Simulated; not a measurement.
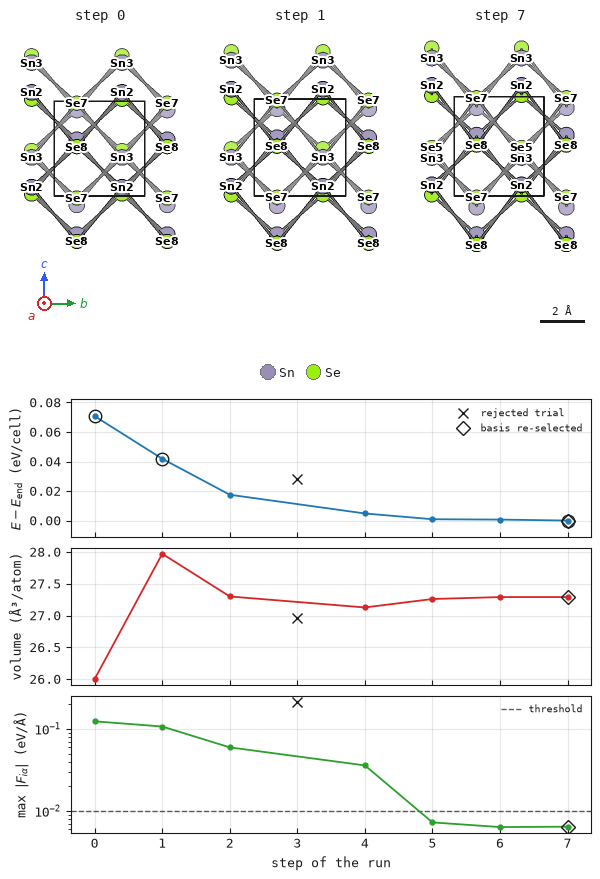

Frames of a relaxation of a crystal of SnSe (built on the database structure type), marked on the history of the run. Style: ball-and-stick. Shown: the cell of the calculation, along the a axis.

Method: DFT, r2SCAN+rVV10, plane waves, PAW.

The input:
```yaml
crystal:
  lattice:
    - [11.4828500277, 0.0, 0.0]
    - [0.0, 4.1564245123, 0.0]
    - [0.0, 0.0, 4.3582405884]
  atoms:
    - { symbol: Sn, position: [0.6188492357, 0.25, 0.5928969297] }
    - { symbol: Sn, position: [0.8811507643, 0.75, 0.0928969297] }
    - { symbol: Sn, position: [0.3811507643, 0.75, 0.4071030703] }
    - { symbol: Sn, position: [0.1188492357, 0.25, 0.9071030703] }
    - { symbol: Se, position: [0.1430988939, 0.75, 0.4790865325] }
    - { symbol: Se, position: [0.6430988939, 0.75, 0.0209134675] }
    - { symbol: Se, position: [0.3569011061, 0.25, 0.9790865325] }
    - { symbol: Se, position: [0.8569011061, 0.25, 0.5209134675] }
kpoints:
  mp_grid: { grid: [2, 6, 6] }
hamiltonian:
  xc: r2scan
  dispersion: rvv10
scf:
  occupations: { method: fermi_dirac, width: 0.03 }
relax:
  f_tol: 0.01
  cell: {}
  max_steps: 120
```

Run as
```bash
dft run input.yaml --threads 4 --pin off --max-ram 4608MiB --backend cpu --events-out ev --progress --plain --runs-dir out
```

### Describe the path.

After 5 accepted moves (7 points after the start) the energy has fallen by 70.7 meV per cell of the calculation. Largest force component: 0.12 eV/Å at the start, 0.0064 eV/Å at the end. Pressure: 1.01 GPa at the start and −0.01 GPa at the end. The line search rejected the trial step at point 3 of the run, counted from 0. At 1 point the geometry stayed and the basis and grid were re-selected for the new cell (energy shift of 0.7 meV per cell of the calculation at most each time). The largest moves relative to the cell, 0.091 Å, are those of Sn1, Sn2, Sn3 and Sn4. Sn1 goes along +c. Largest moves by element: Sn 0.091 Å, Se 0.059 Å. Cell: a 11.483 → 11.580 Å (+0.8 %), b 4.156 → 4.124 Å (−0.8 %), c 4.358 → 4.571 Å (+4.9 %). Volume +5.0 %. Some distances before and after: Sn1–Se6 3.257 → 3.450 Å, Sn1–Se6 (another image) 2.806 → 2.773 Å. Among the angles between lasting bonds that change: Sn1–Se6–Sn2 100.0° → 103.0°. The space group stays Pnma (No. 62). From step 0 to 1: Se atoms move most (0.09 Å), volume +7.6 %, energy −28.9 meV per cell of the calculation. From step 1 to 7: Sn atoms move most (0.08 Å), volume −2.4 %, energy −41.9 meV per cell of the calculation.

```
step  E − E(0), meV/atom  largest force component, eV/Å  pressure, GPa  volume, Å³/atom                      note
   0                0.00                         0.1237           1.01           26.001                          
   1               -3.61                         0.1069          -0.66           27.971                          
   2               -6.65                         0.0595          -0.26           27.299                          
   3               -5.35                         0.2139           1.28           26.965                  rejected
   4               -8.24                         0.0359           0.15           27.127                          
   5               -8.73                         0.0073           0.00           27.260                          
   6               -8.76                         0.0064          -0.02           27.290                          
   7               -8.84                         0.0064          -0.01           27.290  same geometry, new basis
```

The r2SCAN+rVV10 relaxation behind this (8 atoms in its input) took 2.6 min on 4 threads of Arm Neoverse V1, with a peak memory of 1.6 GiB. The host was shared, and the program was a development build.
